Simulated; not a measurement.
**Geometry relaxation of Mo$_{13}$S$_{24}$ (charge +2) (part 4 of 4)**

Mo$_{13}$S$_{24}$ (defect cell, 37 atoms in the cell, total charge +2); DFT PBE+D3(BJ), scalar-relativistic, plane waves, PAW, spin-polarised; cutoff 420 eV, 2×2×2 k-mesh, Gaussian smearing of 0.01 eV, collinear spins. The structure derives from a Materials Project entry. It belongs to a series of runs on one base structure; here: Mo interstitial, charge +2, atoms relaxed at the host's cell.

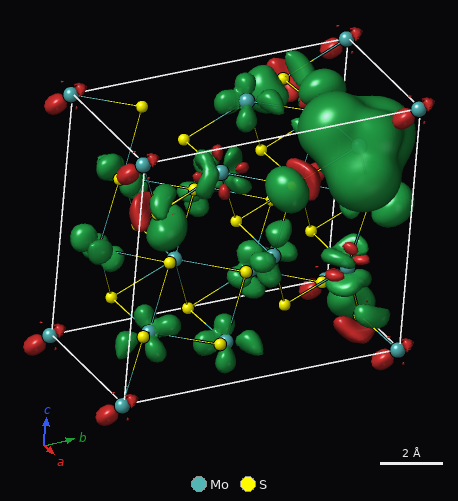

**Figure 1.** Isosurfaces of the spin density (up minus down) at +0.005 (green) and −0.005 e/Å³ (red), seen slightly off an axis. Sticks mark near contacts. The outline is the calculation cell. The largest spin moments sit on Mo: +1.1 μB in one cell of 37 atoms. The cell of the calculation (37 atoms) carries 2.0 μB net. The plotted fields are those of the smooth pseudo-waves, so they aren't physical inside the PAW spheres.

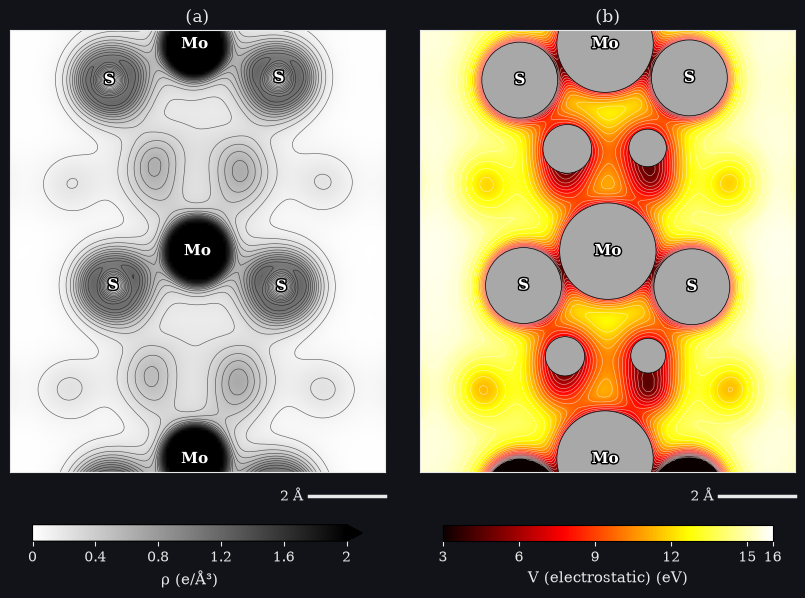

**Figure 2.** (a) valence pseudo-density; (b) electrostatic potential energy of an electron on the (110) plane of the calculation cell. Grey discs, where drawn, cover atomic cores. The section cuts through Mo and S sites. Mo–S (2.40 Å): ρ at the midpoint is about 0.62 e/Å³. Mo–S (2.43 Å): ρ at the midpoint is about 0.56 e/Å³. Away from the nuclei the density in this plane falls to 0.006 e/Å³ at its lowest. Outside the cores the potential energy rises away from the atoms and is highest about 2.5 Å from the nearest atoms; outside the discs it spans about 13 eV, and its zero is arbitrary.

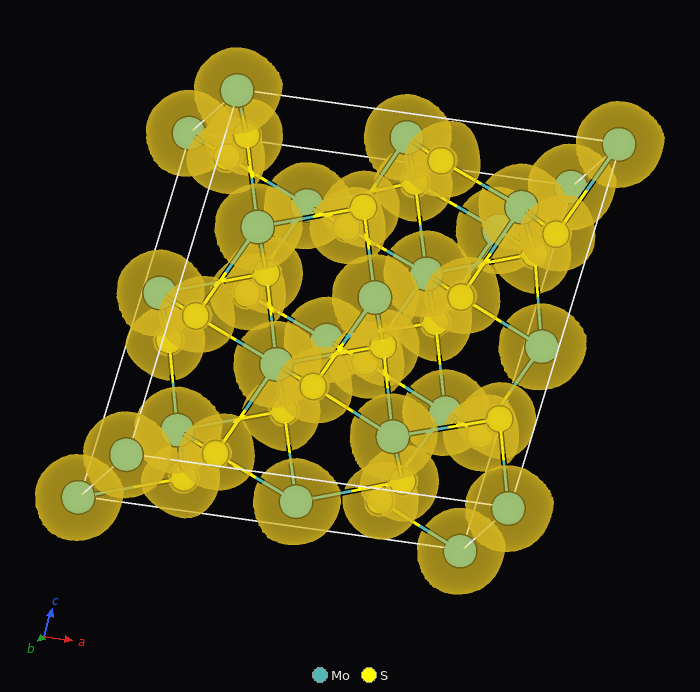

**Figure 3.** Isosurface of the valence electron density at 0.8 e/Å³ (yellow), seen at an oblique angle. Sticks mark near contacts. The outline is the calculation cell. At this value the density breaks into separate islands; it holds about 55 % of the electrons treated as valence (semicore included). It is pinched off along the Mo–S (2.38 Å), Mo–S (2.43 Å) and Mo–S (2.49 Å) contacts. On the grid the lowest density along these lines, outside the cores, is 0.63 e/Å³ (Mo–S, 2.38 Å), 0.56 e/Å³ (Mo–S, 2.43 Å) and 0.47 e/Å³ (Mo–S, 2.49 Å).

Summary:

```tsv
quantity	value
outcome	converged
electrons treated	324
free energy	−86143.1796 eV
Fermi energy	10.716 eV
gap on the k-point mesh	0.13 eV
net moment of the cell	2.00 μB
integrated absolute moment	2.25 μB
final volume	685.00 Å³
largest force (length of the vector) at the end	0.027 eV/Å
hardware	4 threads of Intel Xeon (Sapphire Rapids), 32 GiB of memory available, shared host
wall time	71 s (CPU time 4.6 min)
peak memory	2.8 GiB
```

Notes:

The cell is charged and computed with a neutralising background, so its energy and pressure depend on the cell and aren't those of a real crystal.
